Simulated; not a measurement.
# ZrC (P6_3/mmc): further runs

The runs below take ZrC through relaxation of cell and atoms, with PBE.

All numbers are computed with an electronic-structure code; they aren't measurements. Logs are shortened: lines on timing, memory, paths and dates and some standing lists are left out, and cuts for length are marked.

**1. The structure**

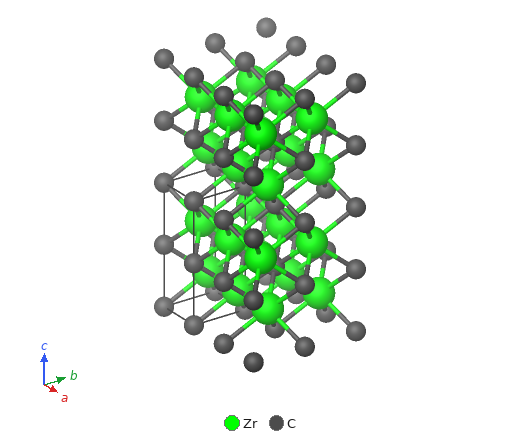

The structure, seen slightly off an axis (zirconium green, carbon dark grey).

The cell comes from a database or a generator and needn't be the stable form of this composition.

**2. Relaxation of cell and atoms, PBE, target pressure 5 GPa, at which the enthalpy is minimised**

The input, input.yaml:

```yaml
crystal:
  lattice:
    - [3.3914762718, 0.0, 0.0]
    - [-1.6957381359, 2.9371046077, 0.0]
    - [0.0, 0.0, 5.290053]
  atoms:
    - { symbol: Zr, position: [0.6666666667, 0.3333333333, 0.75] }
    - { symbol: Zr, position: [0.3333333333, 0.6666666667, 0.25] }
    - { symbol: C, position: [0.0, 0.0, 0.5] }
    - { symbol: C, position: [0.0, 0.0, 0.0] }
hamiltonian:
  xc: pbe
  pseudopotentials: { kind: paw }
kpoints:
  mp_grid: { grid: [7, 7, 4] }
scf:
  occupations: { method: fermi_dirac, width: 0.05 }
output:
  forces: true
  stress: true
  eigenvalues: true
relax:
  f_tol: 0.01
  max_steps: 40
  cell: { stress_tol: 0.05, p_target: 5.0 }
```

Potentials or basis: built-in PAW.

The run is started by

```console
$ dft run input.yaml --threads 2 --pin off --max-ram 5632MiB --backend cpu --events-out ev --progress --plain --runs-dir out
```

What it wrote:

```text
Warning: RAYON_NUM_THREADS=2 ignored (pool sized by the plan → 2); use --threads N
Engine: dft, x86_64-unknown-linux-gnu
Pseudopotentials: kind: paw
Pseudopotential: Zr, paw, valence charge 12, recommended cutoff 420 eV (normal), Zr.paw
Pseudopotential: C, paw, valence charge 4, recommended cutoff 420 eV (normal), C.paw
Functional definition: PBE
  parameter kappa = 0.804
  parameter beta = 0.06672455060314922
  exchange = pbe_x(kappa = kappa, mu = beta*pi^2/3)
  correlation = pbe_c(beta = beta)
Crystal: 4 atoms, lattice volume = 52.695 Å³
Basis set: ecut = 420 eV, 1049 PW (Γ), exchange–correlation on 48×48×72 points (8 copies of the dense FFT grid, shifted against one another)
Bands: 20, of which v1, the nominal top of the filled ones, is band 16 counted from 1 (15 counted from 0)
Symmetry: 24 space group operations
Space group: P63/mmc (ITA 194), of the structure as read, at distance tolerance 3.7e-5 Å
k-points: 24 of 196
Non-local potential: Zr, projectors of the file, l = 0: 3, l = 1: 2, l = 2: 2, l = 3: 2
Non-local potential: C, projectors of the file, l = 0: 2, l = 1: 2, l = 2: 1
PAW form: soft (Blöchl's): semilocal exchange-correlation on the pseudo side does not see the compensation charge
PAW one-centre angular grid: Zr, 590 points (default); XC on 64 Gauss nodes
PAW one-centre angular grid: C, 110 points (default); XC on 64 Gauss nodes
Initial density: superposition of atomic densities (neutral atoms: chi_scale 0, normalization atom), corrected by the library's trained network
Initial wavefunctions: pseudopotential atomic-orbital guess
Functional: x = pbe(κ = 0.804, μ = 0.2195149727645171), c = pbe(β = 0.06672455060314922)
SCF iter   1: F=—  HF=-8872.317815 eV  |F-HF|=—  |Δ(HF+E_count)|=         —  Δρ=6.83e-3  dr2=1.73e-2  ethr=1.77e-3  ⟨swp⟩=4.3  Hψ=1954  notcnv=0
preconditioner: auto → Resta (q_TF=auto, 2.511 Å⁻¹)  ε∞=3.7  [insulator: Δε(μ)=0.214 eV  Ē_g=16.508 eV  σ=0.050 eV  W_gap=0.73  n_scr=22 (ndim 8)  ℏωp=27.1 eV  f_vac=0.000  D(μ)=0.37/eV (n_scr^D=0)  ε∞_Penn≈3.7]
SCF iter   2: F=—  HF=-8872.315199 eV  |F-HF|=—  |Δ(HF+E_count)|=   2.62e-3  Δρ=3.36e-3  dr2=2.19e-3  ethr=5.39e-5  ⟨swp⟩=1.9  Hψ=774  notcnv=0
SCF iter   3: F=—  HF=-8872.315487 eV  |F-HF|=—  |Δ(HF+E_count)|=   2.88e-4  Δρ=1.49e-3  dr2=4.95e-4  ethr=6.84e-6  ⟨swp⟩=2.2  Hψ=618  notcnv=0
SCF iter   4: F=—  HF=-8872.315595 eV  |F-HF|=—  |Δ(HF+E_count)|=   1.08e-4  Δρ=1.05e-4  dr2=3.11e-6  ethr=1.55e-6  ⟨swp⟩=2.0  Hψ=645  notcnv=0
SCF iter   5: F=—  HF=-8872.315627 eV  |F-HF|=—  |Δ(HF+E_count)|=   3.17e-5  Δρ=2.31e-5  dr2=2.53e-7  ethr=9.71e-9  ⟨swp⟩=2.0  Hψ=861  notcnv=0
SCF iter   6: F=-8872.315627 eV  HF=-8872.315627 eV  |F-HF|=9.52e-9  |Δ(HF+E_count)|=   4.28e-8  Δρ=6.61e-6  dr2=1.83e-8  ethr=3.13e-10  ⟨swp⟩=3.9  Hψ=1419  notcnv=0
SCF 1 converged in 6 iterations: F = -8872.315627 eV  dr2 = 1.83e-8
relax step   1: F+E_penalty+E_count = -8872.31562686 eV  Δ(F+E_penalty+E_count) = +0.000e0 eV  max|allowed force component| = 2.220e-16 eV/Å  Δτ_max = 0.0000 Å  P = -2.314 GPa  Ω = 52.695 Å³  (6 SCF iters, dr2 threshold 1.00e-7 eV, accepted)
Crystal: 4 atoms, lattice volume = 49.310 Å³
Basis set: ecut = 420 eV, 989 PW (Γ), exchange–correlation on 48×48×72 points (8 copies of the dense FFT grid, shifted against one another)
Initial density: handed on by an earlier stage of this run
Initial wavefunctions: those handed on with the density
iter 1 solved again at ethr=3.65e-4 eV; its pass at ethr=3.10e-3 eV (dr2=1.17e-1 eV) is discarded
SCF iter   1: F=—  HF=-8872.211624 eV  |F-HF|=—  |Δ(HF+E_count)|=         —  Δρ=1.34e-2  dr2=1.23e-1  ethr=3.65e-4  ⟨swp⟩=1.0  Hψ=3001  notcnv=0
preconditioner: auto → Kerker (q_TF=auto, 2.539 Å⁻¹)  [metal: Δε(μ)=0.098 eV  Ē_g=16.677 eV  σ=0.050 eV  W_gap=0.41  n_scr=22 (ndim 8)  ℏωp=28.0 eV  f_vac=0.000  D(μ)=0.72/eV (n_scr^D=2)]
SCF iter   2: F=—  HF=-8872.185989 eV  |F-HF|=—  |Δ(HF+E_count)|=   2.56e-2  Δρ=3.04e-3  dr2=5.36e-3  ethr=3.65e-4  ⟨swp⟩=2.0  Hψ=759  notcnv=0
preconditioner: auto → Resta (q_TF=auto, 2.539 Å⁻¹)  ε∞=3.8  [insulator: Δε(μ)=0.195 eV  Ē_g=16.664 eV  σ=0.050 eV  W_gap=0.72  n_scr=22 (ndim 8)  ℏωp=28.0 eV  f_vac=0.000  D(μ)=0.55/eV (n_scr^D=2)  ε∞_Penn≈3.8]
SCF iter   3: F=—  HF=-8872.184966 eV  |F-HF|=—  |Δ(HF+E_count)|=   1.02e-3  Δρ=1.25e-3  dr2=7.29e-4  ethr=1.68e-5  ⟨swp⟩=2.1  Hψ=607  notcnv=0
SCF iter   4: F=—  HF=-8872.184860 eV  |F-HF|=—  |Δ(HF+E_count)|=   1.06e-4  Δρ=1.62e-4  dr2=8.80e-6  ethr=2.28e-6  ⟨swp⟩=2.7  Hψ=842  notcnv=0
[... 43 lines left out ...]
Crystal: 4 atoms, lattice volume = 51.015 Å³
iter 1 solved again at ethr=4.15e-9 eV; its pass at ethr=3.10e-3 eV (dr2=1.33e-6 eV) is discarded
SCF iter   1: F=—  HF=-8872.310355 eV  |F-HF|=—  |Δ(HF+E_count)|=         —  Δρ=4.01e-5  dr2=1.18e-6  ethr=4.15e-9  ⟨swp⟩=2.9  Hψ=2740  notcnv=0
preconditioner: auto → Resta (q_TF=auto, 2.524 Å⁻¹)  ε∞=3.8  [insulator: Δε(μ)=0.222 eV  Ē_g=16.587 eV  σ=0.050 eV  W_gap=0.74  n_scr=22 (ndim 8)  ℏωp=27.5 eV  f_vac=0.000  D(μ)=0.33/eV (n_scr^D=0)  ε∞_Penn≈3.8]
SCF iter   2: F=—  HF=-8872.310391 eV  |F-HF|=—  |Δ(HF+E_count)|=   3.53e-5  Δρ=7.92e-6  dr2=2.82e-8  ethr=3.69e-9  ⟨swp⟩=2.0  Hψ=668  notcnv=0
SCF iter   3: F=-8872.310391 eV  HF=-8872.310391 eV  |F-HF|=2.05e-9  |Δ(HF+E_count)|=   5.28e-9  Δρ=3.93e-6  dr2=6.79e-9  ethr=3.23e-11  ⟨swp⟩=4.0  Hψ=1443  notcnv=0
SCF 7 converged in 3 iterations: F = -8872.310391 eV  dr2 = 6.79e-9
relax step   7: F+E_penalty+E_count = -8872.31039071 eV  Δ(F+E_penalty+E_count) = +3.278e-4 eV  max|allowed force component| = 2.035e-16 eV/Å  Δτ_max = 0.0000 Å  P = +4.999 GPa  Ω = 51.015 Å³  energy of the carried Pulay correction = +1.456e-5 eV  (3 SCF iters, dr2 threshold 1.03e-8 eV, accepted)
iter 1 solved again at ethr=1.15e-7 eV; its pass at ethr=3.10e-3 eV (dr2=3.67e-5 eV) is discarded
SCF iter   1: F=—  HF=-8872.310311 eV  |F-HF|=—  |Δ(HF+E_count)|=         —  Δρ=4.96e-6  dr2=7.94e-9  ethr=1.15e-7  ⟨swp⟩=3.0  Hψ=3178  notcnv=0
eigensolver tolerance schedule: the retry pair's looser diagonalisation over-reported the residual by 4629.74 of it (diagonalisation noise at 0.21 of the residual, at the tolerance the schedule requests for it); recorded, not acted on — ethr = c·dr2/N_el stays at c = 1.0e-1
SCF iter   2: F=—  HF=-8872.310348 eV  |F-HF|=—  |Δ(HF+E_count)|=   3.76e-5  Δρ=2.83e-6  dr2=2.26e-9  ethr=2.48e-11  ⟨swp⟩=3.2  Hψ=1046  notcnv=0
SCF iter   3: F=—  HF=-8872.310348 eV  |F-HF|=—  |Δ(HF+E_count)|=  7.08e-10  Δρ=4.89e-7  dr2=1.19e-10  ethr=7.05e-12  ⟨swp⟩=2.3  Hψ=769  notcnv=0
SCF iter   4: F=-8872.310348 eV  HF=-8872.310348 eV  |F-HF|=1.82e-12  |Δ(HF+E_count)|=  1.27e-11  Δρ=1.92e-7  dr2=1.05e-11  ethr=1.00e-12  ⟨swp⟩=4.0  Hψ=1657  notcnv=0
SCF 8 converged in 4 iterations: F = -8872.310348 eV  dr2 = 1.05e-11
relax step   8: F+E_penalty+E_count = -8872.31034845 eV  Δ(F+E_penalty+E_count) = +4.227e-5 eV  max|allowed force component| = 1.434e-16 eV/Å  Δτ_max = 0.0000 Å  P = +4.999 GPa  Ω = 51.015 Å³  stress off target by 9.66e-4 GPa  SCF on the basis re-selected at this cell (its energy is not comparable with the rows above)  (4 SCF iters)
basis re-selected at this cell: Δ(F+E_penalty+E_count) = +4.227e-5 eV, ΔP = -0.000 GPa vs the last step (what re-selecting the basis moved, of the pressure what is left beyond the Pulay correction that the steps carried, after the strain that the cell walked since its last selection, with what the two solves' SCF thresholds leave and, on support functions, any second-order correction that the steps lacked; it is no measure of the basis error at this ecutwfc). This SCF's stress stands 9.66e-4 GPa from its target on what of the cell is left free (relax.cell.stress_tol is 5.00e-2 GPa) and its largest allowed force component is 1.43e-16 eV/Å (relax.f_tol is 1.00e-2 eV/Å): within both
SCF converged after 4 iterations
Free energy (F): -8872.310348 eV
Harris-Foulkes:  -8872.310348 eV  (|F-HF|=1.82e-12)
Internal energy: -8872.307260 eV  (E = F + TS)
E sigma→0 (E₀):  -8872.308804 eV
Entropy (-TS):   -0.003089 eV (-0.772 meV/atom)
Fermi energy:    15.464390 eV
--- Per-component energies (eV) ---
  E_band       = -85.807482
  E_kinetic    = 847.247692
  E_local      = -1177.307173  (includes V_loc(G=0)·N_el)
  E_nonlocal   = 209.667994
  E_hartree    = 356.065822
  E_xc         = -423.492535
  E_vxc        = -506.437276  (∫ρ·V_xc dr)
  E_paw        = -6104.243364  (= ΣΔE_a)
  E_vpaw       = -171.110381  (= ΣTr[D̂ρ^β])
  E_aug_tail   = 0.000067  (compensation charges beyond the density's cutoff)
  E_ewald      = -2580.245762
  E_smearing   = -0.003089  (= −TS)
  E_closure    = 0.000000  (closes the sum)
  Σ components = -8872.310348   (vs F -8872.310348, Δ=0.00e0)
--- Forces (eV/Å), atoms counted from 1 ---
  atom   1  Zr    -0.00000000    -0.00000000     0.00000000
  atom   2  Zr     0.00000000     0.00000000    -0.00000000
  atom   3  C      0.00000000    -0.00000000     0.00000000
  atom   4  C      0.00000000     0.00000000     0.00000000
  max |Σ_I F_I| component: 1.85e-17 eV/Å
--- Stress (GPa, compression-positive) ---
        4.999034      -0.000000       0.000000
        0.000000       4.999034       0.000000
        0.000000       0.000000       4.999208
  P = ⅓ Tr σ = 4.9991 GPa (49.991 kbar)
--- Band table (eV; the first three rows and the last of 24) ---
  k-point 0: bands = ["-32.7755", "-32.6524", "-11.3899", "-10.6062", "-10.6062", "-10.5088", "-10.5088", "-10.4306", "3.5774", "7.3274", "9.4800", "12.6621", "12.6621", "14.3654", "14.3654", "16.3555", "16.7441", "16.7441", "17.2544", "17.2544"]
  k-point 1: bands = ["-32.7577", "-32.6707", "-11.2592", "-10.5920", "-10.5920", "-10.5822", "-10.5231", "-10.5231", "3.9566", "6.3474", "10.6441", "12.7227", "12.7227", "13.7534", "13.7534", "14.8493", "17.7777", "17.7777", "17.8348", "17.8348"]
  k-point 2: bands = ["-32.7144", "-32.7144", "-10.9310", "-10.9310", "-10.5576", "-10.5576", "-10.5576", "-10.5576", "4.9751", "4.9751", "12.6467", "12.6467", "13.0458", "13.0458", "13.0458", "13.0458", "18.9450", "18.9450", "18.9450", "18.9450"]
  k-point 23: bands = ["-32.6418", "-32.6418", "-11.1948", "-11.1948", "-10.9786", "-10.9786", "-10.5779", "-10.5779", "5.8346", "5.8346", "11.0566", "11.0566", "13.1442", "13.1442", "13.6069", "13.6069", "16.9706", "16.9706", "19.1676", "19.1676"]
--- Relaxed structure (6 steps of the walk, 5 accepted, 2 SCFs on fresh bases) ---
  F+E_penalty+E_count = -8872.31034845 eV   max|allowed force component| = 1.434e-16 eV/Å   (the final SCF, on the basis selected at the relaxed cell)
  cell:  # Å, volume = 51.0146 Å³
    - [3.336399418239485, 5.4444817952754736e-36, 4.645957798635071e-34]
    - [-1.6681997091197425, 2.889406653367016, -8.641328765117668e-19]
    - [9.058504697109516e-34, -1.5563996950591792e-18, 5.291849522902125]
  atoms:
    - { symbol: Zr, position: [0.6666666666666667, 0.33333333333333337, 0.75] }
    - { symbol: Zr, position: [0.33333333333333337, 0.6666666666666669, 0.24999999999999997] }
    - { symbol: C, position: [9.62964972193618e-35, -4.81482486096809e-35, 0.49999999999999994] }
    - { symbol: C, position: [1.3480975411459492e-34, 3.89763021077796e-35, 1.6117517835765206e-36] }
```

Wall time 11 s (2 threads of Intel Xeon at 2.70GHz, shared host); peak memory 0.37 GiB.

Results:

- Free energy: -8872.3103 eV
- Relaxed volume: 12.75 Å³/atom
- Relaxed cell: a = 3.336 Å, b = 3.336 Å, c = 5.292 Å, α = 90.00°, β = 90.00°, γ = 120.00°
- Space group after relaxing: P6_3/mmc (No. 194)
- Energy change on relaxing (the enthalpy is what falls): +1.3 meV/atom
- Ionic steps: 7
- Pressure after relaxing: 5.0 GPa
- Band gap on the k mesh: none (metal or under the smearing width)

The path:
| step | energy change (eV) | largest force (eV/Å) | volume (Å³) |
| --- | --- | --- | --- |
| 1 | 0.0000 | 0.0000 | 52.69 |
| 2 | 0.0018 | 0.0000 | 51.08 |
| 3 | 0.0029 | 0.0000 | 51.03 |
| 4 | 0.0031 | 0.0000 | 51.03 |
| 5 | 0.0049 | 0.0000 | 51.03 |
| 6 | 0.0052 | 0.0000 | 51.01 |
| 7 | 0.0053 | 0.0000 | 51.01 |

Final structure:
```yaml
crystal:
  lattice:
    - [3.33640, 0.00000, 0.00000]
    - [-1.66820, 2.88941, 0.00000]
    - [0.00000, 0.00000, 5.29185]
  atoms:
    - { symbol: Zr, position: [0.66667, 0.33333, 0.75000] }
    - { symbol: Zr, position: [0.33333, 0.66667, 0.25000] }
    - { symbol: C, position: [0.00000, 0.00000, 0.50000] }
    - { symbol: C, position: [0.00000, 0.00000, 0.00000] }
```

Levels at points of the mesh, in eV from the Fermi level:
```tsv
k point	band 14	band 15	band 16	band 17	band 18	band 19
(0.00, 0.00, 0.00)	-1.10	-1.10	0.89	1.28	1.28	1.79
(0.00, 0.00, -0.50)	-2.42	-2.42	-2.42	3.48	3.48	3.48
```

Caveat: the plane-wave basis is chosen anew once the cell has moved, so the energies of steps on either side of that aren't comparable.

**3. Relaxation of cell and atoms, PBE, target pressure 10 GPa, at which the enthalpy is minimised**

Edit input.yaml of step 2 so:

```diff
@@ -21,2 +21,6 @@
   eigenvalues: true
+  write_density: true
+  write_potential: true
+  elf: true
+  volumetric_format: npy
 relax:
@@ -24,2 +28,2 @@
   max_steps: 40
-  cell: { stress_tol: 0.05, p_target: 5.0 }
+  cell: { stress_tol: 0.05, p_target: 10.0 }
```

Potentials or basis: built-in PAW.

The run is started by

```console
$ dft run input.yaml --threads 2 --pin off --max-ram 5632MiB --backend cpu --events-out ev --progress --plain --runs-dir out
```

Run time: 11 s. Hardware: 2 threads of Intel Xeon at 2.70GHz, shared host; peak memory 0.38 GiB.

The run converged. Its results:

```
Free energy                                            : -8872.2632 eV
Relaxed volume                                         : 12.50 Å³/atom
Relaxed cell                                           : a = 3.314 Å, b = 3.314 Å, c = 5.256 Å, α = 90.00°, β = 90.00°, γ = 120.00°
Space group after relaxing                             : P6_3/mmc (No. 194)
Energy change on relaxing (the enthalpy is what falls) : +13.1 meV/atom
Ionic steps                                            : 7
Pressure after relaxing                                : 10.0 GPa
Band gap on the k mesh                                 : none (metal or under the smearing width)
```

Step by step:
| step | energy change (eV) | largest force (eV/Å) | volume (Å³) |
| --- | --- | --- | --- |
| 1 | 0.0000 | 0.0000 | 52.69 |
| 2 | 0.0407 | 0.0000 | 50.17 |
| 3 | 0.0483 | 0.0000 | 50.04 |
| 4 | 0.0488 | 0.0000 | 50.02 |
| 5 | 0.0514 | 0.0000 | 50.02 |
| 6 | 0.0524 | 0.0000 | 50.00 |
| 7 | 0.0524 | 0.0000 | 50.00 |

Final structure:
```xyz
4
Lattice="3.3144 0.0000 0.0000 -1.6572 2.8704 0.0000 0.0000 0.0000 5.2557" Properties=species:S:1:pos:R:3 pbc="T T T"
Zr    1.6572    0.9568    3.9418
Zr    0.0000    1.9136    1.3139
C     0.0000    0.0000    2.6279
C     0.0000    0.0000    0.0000
```

Levels at points of the mesh, in eV from the Fermi level:
```tsv
k point	band 14	band 15	band 16	band 17	band 18	band 19
(0.00, 0.00, 0.00)	-1.11	-1.11	0.91	1.31	1.31	1.84
(0.00, 0.00, -0.50)	-2.46	-2.46	-2.46	3.58	3.58	3.58
```

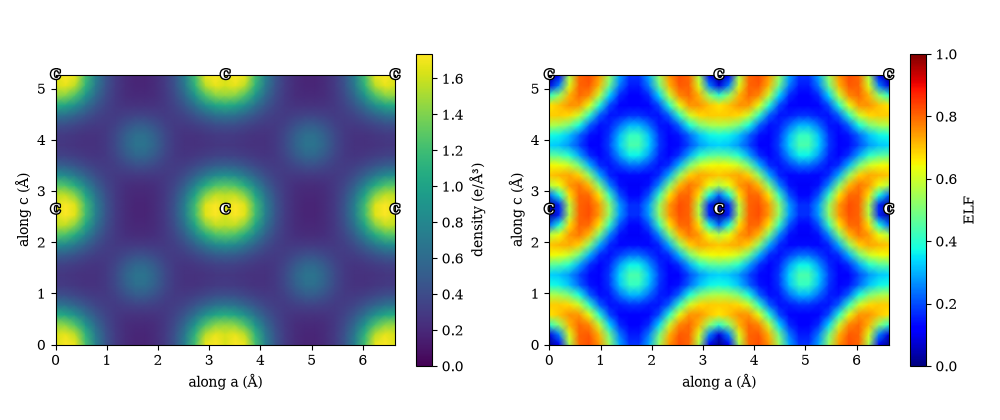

Density (left) and ELF (right) in the ac plane at y = 0.000 (fractional), which holds C. Only atoms in the plane are labelled. Both are smooth PAW fields of the valence electrons: close to the nuclei they are not physical.

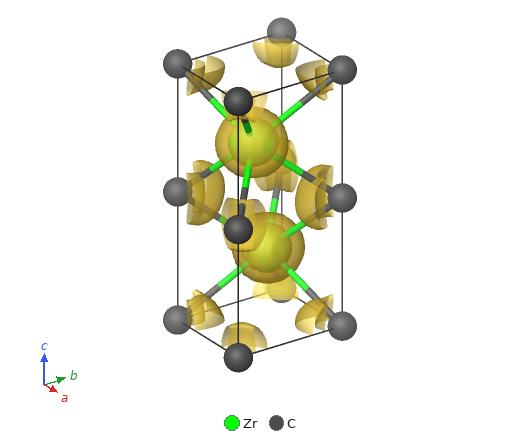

Surface of ELF = 0.77, just under the lower of the main maxima, in one cell; it is cut at the cell's faces.

ELF peaks at 0.83 beside C, off the lines to its neighbours, 0.8 Å from C.

Caveat: the plane-wave basis is chosen anew once the cell has moved, so the energies of steps on either side of that aren't comparable.
